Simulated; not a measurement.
## Electronic structure of TlF in real space

```yaml
crystal:
  lattice:
    - [3.78283, 3.78283, 0.00000]
    - [-3.78283, 3.78283, 0.00000]
    - [0.00000, 0.00000, 6.12312]
  atoms:
    - { symbol: Tl, position: [0.00000, 0.00000, 0.25390] }
    - { symbol: Tl, position: [0.50000, 0.50000, 0.25390] }
    - { symbol: Tl, position: [0.00000, 0.50000, 0.74610] }
    - { symbol: Tl, position: [0.50000, 0.00000, 0.74610] }
    - { symbol: F, position: [0.44052, 0.50000, 0.85740] }
    - { symbol: F, position: [0.94052, 0.00000, 0.85740] }
    - { symbol: F, position: [0.00000, 0.50000, 0.14260] }
    - { symbol: F, position: [0.50000, 0.00000, 0.14260] }
```

Space group Cm; changed on purpose from its base cell (atom 3 (F) moved by (-0.225, -0.225) A along x and y); not relaxed (largest force 0.3 eV/Å); computed pressure about −3 GPa in this cell.

Method: DFT LDA, scalar-relativistic, plane waves, PAW.

In a PAW calculation such maps are meaningful between the atoms, not at the nuclei.

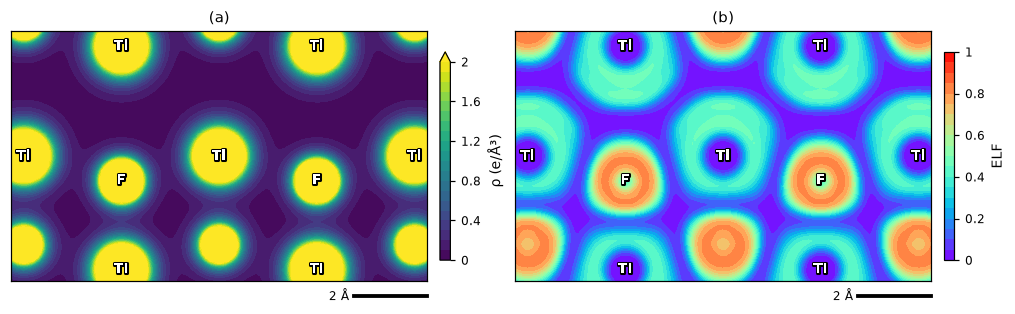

Figure 1. (a) valence pseudo-density; (b) electron localisation function on the (100) plane of the conventional cell.

Question: What do the fields say about this system?

Answer: The section cuts through Tl and F sites. Atoms just off the plane (F, 0.3 Å away) can leave unmarked features too. Tl–F (2.43 Å): the density is about 0.33 e/Å³ at the midpoint; the ELF is about 0.15 at the midpoint; no localised pair shows between them. Between the atoms the lowest density in this plane is 0.03 e/Å³. The ELF also peaks beside F, away from the bonds: lone-pair regions.

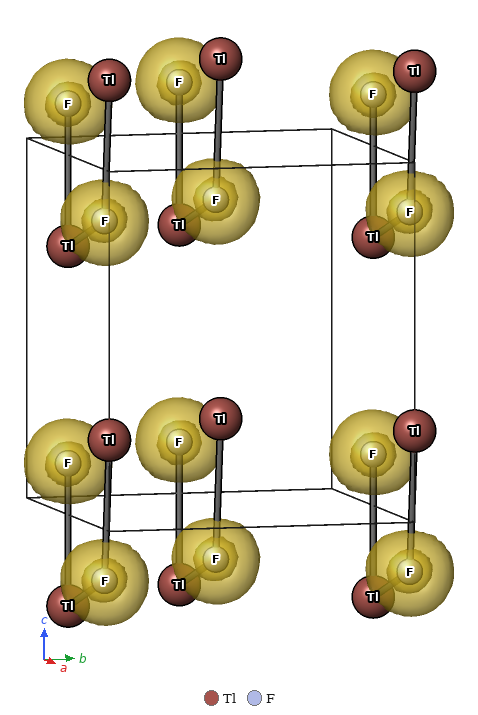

Figure 2. Isosurface of the electron localisation function at 0.75 (yellow), seen slightly off an axis. Only the valence region is drawn (cores and ρ < 0.01 e/Å³ removed). Sticks mark near contacts.

Question: Where are the electrons localised?

Answer: The ELF exceeds this value in four regions wrapped around F (the valence shell of each), counted in one cell of 8 atoms. Any copies at cell faces, edges or corners count once.

Question: Does the calculation make it a metal, or give it a gap?

Answer: It is gapped, with a Kohn–Sham gap of 2.9 eV on the k-point mesh (the band edges may lie off the mesh, which would make the gap smaller).

Run time: the LDA single point behind this (4 atoms in its input) took 10 s (wall time) on one thread of Arm Neoverse V2, with a peak memory of 0.37 GiB. Launch command: `dft run input.yaml --threads 1 --pin off --max-ram 2560MiB --backend cpu --events-out ev --progress --plain --runs-dir out`. The host was shared, so the time is rough. The program was a development build.
